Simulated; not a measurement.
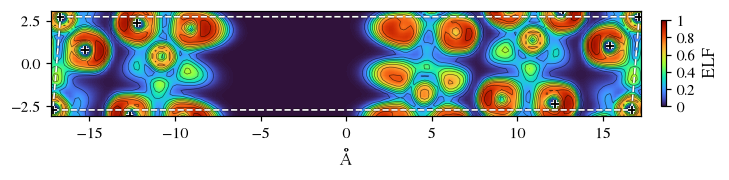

The ELF on a plane through atoms (crosses mark nuclei in the plane).

Method: Kohn-Sham DFT of a periodic cell, PBE with D3(BJ), built-in PAW.

Candidates:
A. WS2, a = 3.16 Å, b = 3.16 Å, c = 33.68 Å, α = 90.00°, β = 90.00°, γ = 120.00°. Space group P-3m1; a cell that goes back to a database of computed crystals (as listed there, or changed since), not necessarily the ambient phase.
B. CdF2, a = 5.44 Å, b = 5.44 Å, c = 5.44 Å, α = 90.00°, β = 90.00°, γ = 90.00°. Space group Fm-3m.

**Which system is this?**

Candidate A: WS2 on the (111) plane of the conventional cell, which holds W and S. W–S (2.41 Å): the ELF peaks at about 0.85 in the valence shell of S, 0.8 Å from its nucleus, and is about 0.50 at the midpoint.

Timing: of two timed runs behind this (PBE+D3(BJ) cell relaxation), the shorter took 2.8 s of wall time and the longer 6.8 s, on 2 to 4 threads of AMD EPYC 9R45 (Zen 5) or Intel Xeon 6975P-C (Granite Rapids). Shared hosts; development build.
